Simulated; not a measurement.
Geometry relaxation, with input and output: Ta (part 2 of 2)

Ta (slab, 4 atoms in the cell); DFT PBEsol, scalar-relativistic, plane waves, PAW, no spin polarisation; cutoff 420 eV, 10×7×1 k-mesh, Gaussian smearing of 0.1 eV. The structure derives from an entry of the Crystallography Open Database. The input holds or restrains some coordinates.

Geometry of the input (Å; fractional positions):
```
2.9526  0.0000  0.0000
0.0000  4.1756  0.0000
0.0000  0.0000  18.4289
Ta 0.5000  0.5000  0.3798
Ta 0.0000  0.0000  0.4599
Ta 0.5000  0.5000  0.5401
Ta 0.0000  0.0000  0.6202
```

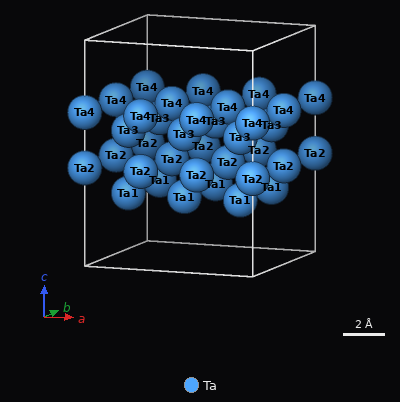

**Figure 1.** The geometry at step 2 of the log (spheres-only view of the 3 × 2 repeat of the cell, with the vacuum cut short, seen slightly off an axis; atoms are numbered from 1 in the order of the input).

The program's output, continued:
```
relax step   4: F+E_penalty+E_count = -39220.69392314 eV  Δ(F+E_penalty+E_count) = -1.735e-3 eV  max|allowed force component| = 8.661e-3 eV/Å  Δτ_max = 0.0124 Å  (5 SCF iters, dr2 threshold 1.61e-6 eV, accepted)
iter 1 solved again at ethr=5.58e-10 eV; its pass at ethr=3.10e-3 eV (dr2=2.90e-7 eV) is discarded
SCF iter   1: F=—  HF=-39220.693908 eV  |F-HF|=—  |Δ(HF+E_count)|=         —  Δρ=7.42e-6  dr2=2.89e-7  ethr=5.58e-10  p=-0.014 e·Å  D=-1.09e-2 V/Å  ΔV_dip=0.20 eV  dr2_dipole=9.82e-8  V_vac-E_F(+/−)=3.96/3.76 eV  ⟨swp⟩=1.0  Hψ=2112  notcnv=0
efield: sawtooth ramp at fractional position 0.9800 (handed on by an earlier solve), width 0.0400; the density the first Hamiltonian is built on has a dipole p = -0.014 e·Å; the dipole correction subtracts the counter field D = -1.09e-2 V/Å, which shifts the + side's vacuum level by +0.20 eV against the − side's; the planar-averaged density in the ramp window peaks in size at 9.2e-6 e/Å³
preconditioner: auto → LDOS  [metal: Δε(μ)=0.034 eV  Ē_g=3.326 eV  σ=0.100 eV  W_gap=0.19  n_scr=32 (ndim 8)  ℏωp=11.0 eV  f_vac=0.556  D(μ)=4.92/eV (n_scr^D=24)  β→1.0]
SCF iter   2: F=—  HF=-39220.693923 eV  |F-HF|=—  |Δ(HF+E_count)|=   1.59e-5  Δρ=3.87e-6  dr2=1.48e-7  ethr=5.56e-10  p=-0.014 e·Å  D=-1.09e-2 V/Å  ΔV_dip=0.20 eV  dr2_dipole=3.21e-8  V_vac-E_F(+/−)=3.96/3.76 eV  ⟨swp⟩=2.0  Hψ=1182  notcnv=0
SCF iter   3: F=-39220.693923 eV  HF=-39220.693923 eV  |F-HF|=2.45e-8  |Δ(HF+E_count)|=   1.48e-8  Δρ=1.64e-6  dr2=2.59e-8  ethr=1.92e-10  p=-0.014 e·Å  D=-1.10e-2 V/Å  ΔV_dip=0.20 eV  dr2_dipole=9.21e-9  V_vac-E_F(+/−)=3.96/3.76 eV  ⟨swp⟩=5.2  Hψ=2872  notcnv=0
SCF 5 converged in 3 iterations: F = -39220.693923 eV  dr2 = 2.59e-8
relax step   5: F+E_penalty+E_count = -39220.69392337 eV  Δ(F+E_penalty+E_count) = -2.295e-7 eV  max|allowed force component| = 8.557e-3 eV/Å  Δτ_max = 0.0000 Å  (3 SCF iters, accepted)
```

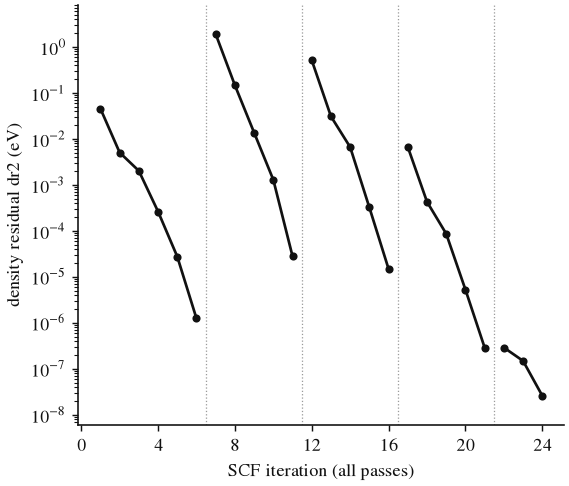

**Figure 2.** Convergence of the self-consistent field: density residual dr2 against the SCF iteration. The dotted lines part the SCF passes of the relaxation: geometry steps, rejected trials and re-solves on a re-selected basis. The 5 passes take 3 to 6 iterations each, 24 in all.

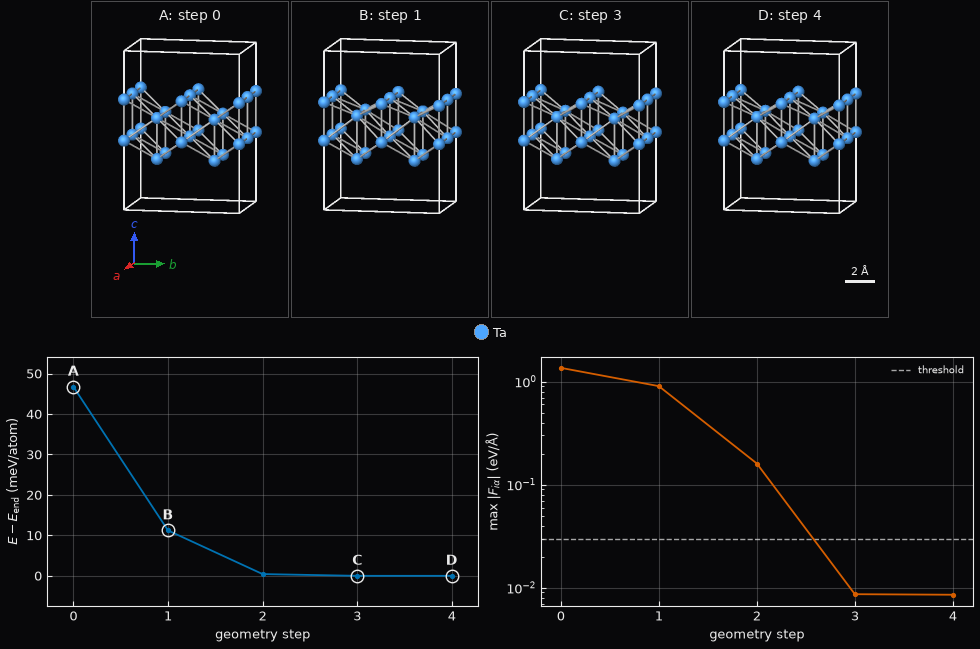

**Figure 3.** Frames of the restrained relaxation (ball-and-stick view of the 2 × 2 repeat of the cell, with the vacuum cut short, seen slightly off an axis) above the curves, on which the letters mark them (the first geometry is step 0 here and step 1 in the log).

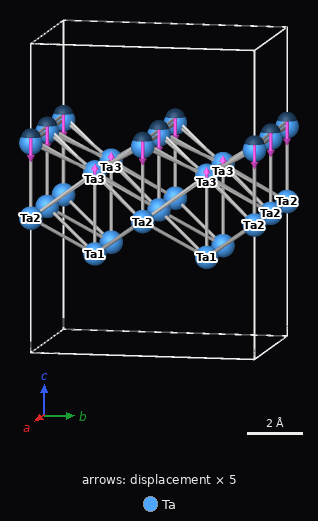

**Figure 4.** Start (faint) and end (solid) with the displacements as pink arrows, magnified 5 times (ball-and-stick view of the 2 × 2 repeat of the cell, with the vacuum cut short, seen slightly off an axis). The largest move is that of Ta4, 0.18 Å. The cell stays as it was. Among the contacts that change: Ta2–Ta4 2.953 → 2.774 Å, Ta3–Ta4 2.953 → 2.833 Å, Ta1–Ta3 2.953 → 3.032 Å, Ta2–Ta3 2.953 → 2.993 Å. After 4 geometry steps the energy has fallen by 46.8 meV per atom. The largest force component left free by the constraints goes from 1.4 to 0.0086 eV/Å. (Atoms are counted from 1 in the order of the input.)

```
SCF converged after 3 iterations
Free energy (F): -39220.693923 eV
Harris-Foulkes:  -39220.693923 eV  (|F-HF|=2.45e-8)
Internal energy: -39220.669304 eV  (E = F + TS)
E sigma→0 (E₀):  -39220.681614 eV
Entropy (-TS):   -0.024619 eV (-6.155 meV/atom)
Fermi energy:    3.507263 eV
Dipole field:    D = -0.011074 V/Å  (p = -0.013905 e·Å, saw-weighted, corrected)
Work function:   Φ+ = 3.9608 eV   Φ− = 3.7567 eV
Levels:          The Fermi level and band energies are counted from a zero that moves with the ramp; work functions are not
--- Per-component energies (eV) ---
  E_band       = -1223.820415
  E_kinetic    = 1452.853058
  E_local      = -31361.023389  (includes V_loc(G=0)·N_el)
  E_nonlocal   = 69.773704
  E_hartree    = 14938.885926
  E_xc         = -860.398132
  E_vxc        = -805.367556  (∫ρ·V_xc dr)
  E_paw        = -33088.430211  (= ΣΔE_a)
  E_vpaw       = -457.807461  (= ΣTr[D̂ρ^β])
  E_aug_tail   = 0.000595  (compensation charges beyond the density's cutoff)
  E_efield     = 0.000077  (sawtooth field / dipole correction)
  E_vefield    = -0.014131  (∫n·V_field dr)
  E_ewald      = 9626.814481
  E_core_change = 0.854586  (= ΣΔE_core)
  E_smearing   = -0.024619  (= −TS)
  E_closure    = -0.000000  (closes the sum)
  Σ components = -39220.693923   (vs F -39220.693923, Δ=0.00e0)
--- Forces (eV/Å), atoms counted from 1 ---
  atom   1  Ta     0.00000000     0.00000000     1.75728003
  atom   2  Ta     0.00000000     0.00000000    -1.74178078
  atom   3  Ta     0.00000000     0.00000000    -0.00692795
  atom   4  Ta     0.00000000     0.00000000    -0.00855689
  max |Σ_I F_I| component: 1.44e-5 eV/Å
--- Band table (eV; the first three rows and the last of 24) ---
  k-point 0: bands = ["-64.4914", "-64.2433", "-64.0518", "-63.9582", "-31.1866", "-31.1430", "-31.0173", "-31.0099", "-30.5961", "-30.5909", "-30.5108", "-30.4935", "-30.2987", "-30.2203", "-30.1435", "-30.0760", "-3.8194", "-1.5481", "-0.4599", "0.5270", "0.7495", "1.7001", "2.4973", "2.9920", "3.2924", "3.3925", "3.8809", "3.9758", "4.0613", "4.8258", "5.4475", "5.4792"]
  k-point 1: bands = ["-64.4909", "-64.2409", "-64.0514", "-63.9614", "-31.2116", "-31.1175", "-31.1033", "-30.9322", "-30.6079", "-30.5896", "-30.4886", "-30.4801", "-30.2790", "-30.2237", "-30.1679", "-30.0932", "-3.5695", "-1.4555", "-0.3997", "0.3138", "0.8321", "1.7960", "2.3620", "2.9555", "3.4634", "3.7006", "3.9041", "4.0603", "4.2379", "4.7090", "4.9129", "5.4475"]
  k-point 2: bands = ["-64.4898", "-64.2354", "-64.0503", "-63.9691", "-31.2399", "-31.1986", "-31.0474", "-30.9037", "-30.6280", "-30.5755", "-30.4434", "-30.4152", "-30.2973", "-30.2307", "-30.1943", "-30.1386", "-2.8680", "-1.2255", "-0.3993", "-0.1267", "1.1200", "2.0653", "2.3371", "2.7385", "3.7228", "3.9310", "4.0232", "4.3059", "4.3879", "4.4995", "4.8061", "4.9852"]
  k-point 23: bands = ["-64.4558", "-64.1962", "-64.0151", "-63.9425", "-31.2524", "-31.2366", "-31.1151", "-31.0773", "-31.0296", "-30.9491", "-30.6636", "-30.5197", "-30.4099", "-30.3560", "-30.3082", "-30.2631", "-0.3138", "-0.3076", "0.8880", "1.1857", "1.6208", "1.6441", "2.6103", "2.9194", "3.1493", "3.2636", "3.9618", "4.4057", "4.8257", "4.9624", "5.6586", "5.8572"]
--- Relaxed structure (5 steps of the walk, 5 accepted, 0 SCFs on fresh bases) ---
  F+E_penalty+E_count = -39220.69392337 eV   max|allowed force component| = 8.557e-3 eV/Å
  atoms:
    - { symbol: Ta, position: [0.5, 0.5, 0.3798385496] }
    - { symbol: Ta, position: [0.0, 0.0, 0.45994618319999997] }
    - { symbol: Ta, position: [0.5, 0.5, 0.5443444240382307] }
    - { symbol: Ta, position: [0.0, 0.0, 0.6104863506908069] }
```

Trajectory as extended XYZ (Å, eV, eV/Å), 5 frames, from step=1 to step=5:
```
4
Lattice="2.9526 0.0000 0.0000 0.0000 4.1756 0.0000 0.0000 0.0000 18.4289" Properties=species:S:1:pos:R:3:forces:R:3 step=1 energy=-39220.50692
Ta    1.4763    2.0878    7.0000    0.0000   0.0000   1.3432
Ta    0.0000    0.0000    8.4763    0.0000   0.0000  -1.3586
Ta    1.4763    2.0878    9.9526    0.0000   0.0000   1.3586
Ta    0.0000    0.0000   11.4289    0.0000   0.0000  -1.3432
4
Lattice="2.9526 0.0000 0.0000 0.0000 4.1756 0.0000 0.0000 0.0000 18.4289" Properties=species:S:1:pos:R:3:forces:R:3 step=2 energy=-39220.64902
Ta    1.4763    2.0878    7.0000    0.0000   0.0000   1.9297
Ta    0.0000    0.0000    8.4763    0.0000   0.0000  -1.5722
Ta    1.4763    2.0878   10.1178    0.0000   0.0000  -0.9031
Ta    0.0000    0.0000   11.2340    0.0000   0.0000   0.5464
4
Lattice="2.9526 0.0000 0.0000 0.0000 4.1756 0.0000 0.0000 0.0000 18.4289" Properties=species:S:1:pos:R:3:forces:R:3 step=3 energy=-39220.69219
Ta    1.4763    2.0878    7.0000    0.0000   0.0000   1.7241
Ta    0.0000    0.0000    8.4763    0.0000   0.0000  -1.7112
Ta    1.4763    2.0878   10.0222    0.0000   0.0000   0.1441
Ta    0.0000    0.0000   11.2630    0.0000   0.0000  -0.1604
4
Lattice="2.9526 0.0000 0.0000 0.0000 4.1756 0.0000 0.0000 0.0000 18.4289" Properties=species:S:1:pos:R:3:forces:R:3 step=4 energy=-39220.69392
Ta    1.4763    2.0878    7.0000    0.0000   0.0000   1.7574
Ta    0.0000    0.0000    8.4763    0.0000   0.0000  -1.7416
Ta    1.4763    2.0878   10.0317    0.0000   0.0000  -0.0070
Ta    0.0000    0.0000   11.2506    0.0000   0.0000  -0.0087
4
Lattice="2.9526 0.0000 0.0000 0.0000 4.1756 0.0000 0.0000 0.0000 18.4289" Properties=species:S:1:pos:R:3:forces:R:3 step=5 energy=-39220.69392
Ta    1.4763    2.0878    7.0000    0.0000   0.0000   1.7573
Ta    0.0000    0.0000    8.4763    0.0000   0.0000  -1.7418
Ta    1.4763    2.0878   10.0317    0.0000   0.0000  -0.0069
Ta    0.0000    0.0000   11.2506    0.0000   0.0000  -0.0086
```

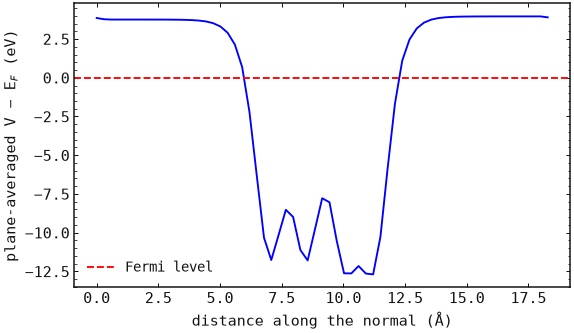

**Figure 5.** Plane average of the electrostatic potential energy of an electron across the cell, from the Fermi level. The vacuum level lies 3.96 eV above the Fermi level on the upper side and 3.76 eV on the lower.

The PBEsol relaxation behind this (4 atoms in its input) needed 59 s of wall time on one thread of Arm Neoverse V2, with a peak memory of 0.44 GiB. Command: `dft run input.yaml --threads 1 --pin off --max-ram 3072MiB --backend cpu --events-out ev --progress --plain --runs-dir out`. The host was shared with other jobs. The program was a development build.
